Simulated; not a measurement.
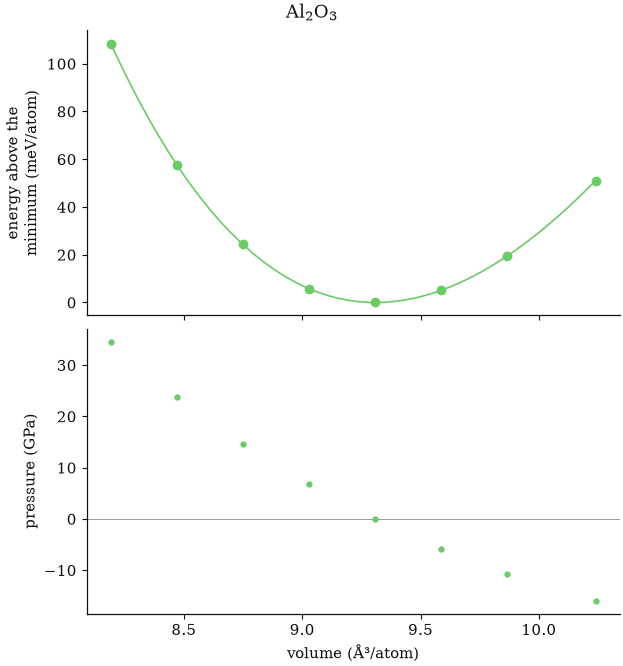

Plotted: energy above the minimum and pressure against volume for Al₂O₃, space group R3m (No. 160).

The given structure:
```
CELL_PARAMETERS angstrom
1.51740 0.87607 5.83511
-1.51740 0.87607 5.83511
0.00000 -1.75214 5.83511
ATOMIC_POSITIONS crystal
Al 0.80705 0.80705 0.80705
Al 0.30681 0.30681 0.30681
O 0.97180 0.97180 0.97180
O 0.41787 0.41787 0.41787
O 0.19346 0.19346 0.19346
```

Computed with an electronic-structure code: third-order Birch-Murnaghan fit to density functional energies at scaled volumes of the given relaxed cell, shape and atoms relaxed at each volume (as far as symmetry leaves them free); energies count from the fitted minimum; plane waves with PAW datasets, Γ-centred k mesh. Level: PBE, no spin polarisation.

wave cutoff 420 eV; k mesh 9×9×9; occupations Gaussian; smearing width 0.02 eV.

> How stiff is the solid, and where is its volume at rest?

A third-order Birch–Murnaghan fit gives V0 = 9.31 Å³/atom, B0 = 208 GPa and B′ = 4.2.

> How does the pressure vary with volume?

It falls from 34.59 GPa at volume 8.191 Å³/atom to −15.95 GPa at 10.239 Å³/atom, and changes sign near 9.31 Å³/atom.

Caveats: odd k mesh can miss points on the zone edge.

Wall times with 5 atoms in the input, where recorded: PBE fixed-volume relaxation (7 runs), 29 to 50 s each on one thread (processor not recorded); PBE cell relaxation, 4 min on one thread of Arm Neoverse N1. This isn't a like-for-like benchmark. Some hosts were shared, so the times are rough. The program was a development build.
